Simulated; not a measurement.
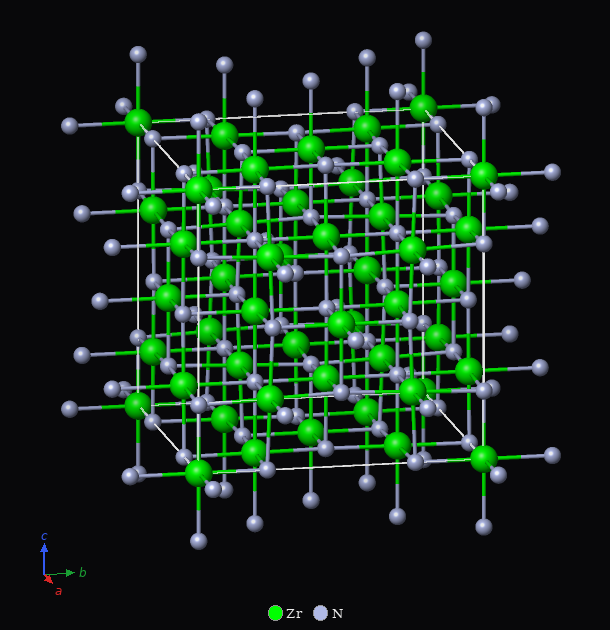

View slightly off an axis, drawn as a ball-and-stick model. Thin lines show the conventional unit cell, with boundary atoms drawn in all their periodic places. A few atoms beyond the faces are included.

The composition is Zr₇N₈.

Question: What is the coordination of Zr?

Answer: Six N in an octahedral arrangement. Some metal-metal contacts may not be counted.

Question: Does the bonding give isolated units, chains, sheets or a framework?

Answer: The bonds build a three-dimensional framework.

The structure comes from a structure listed in the Materials Project, repeated into a supercell with a point defect put in. The atoms were relaxed in a fixed cell with DFT PBE, scalar-relativistic, plane waves, PAW.

The PBE relaxation behind this (15 atoms in its input) took 27 s on 4 threads of AMD EPYC 7B13 (Zen 3), with a peak memory of 0.96 GiB. The host was shared with other jobs. The program was a development build.
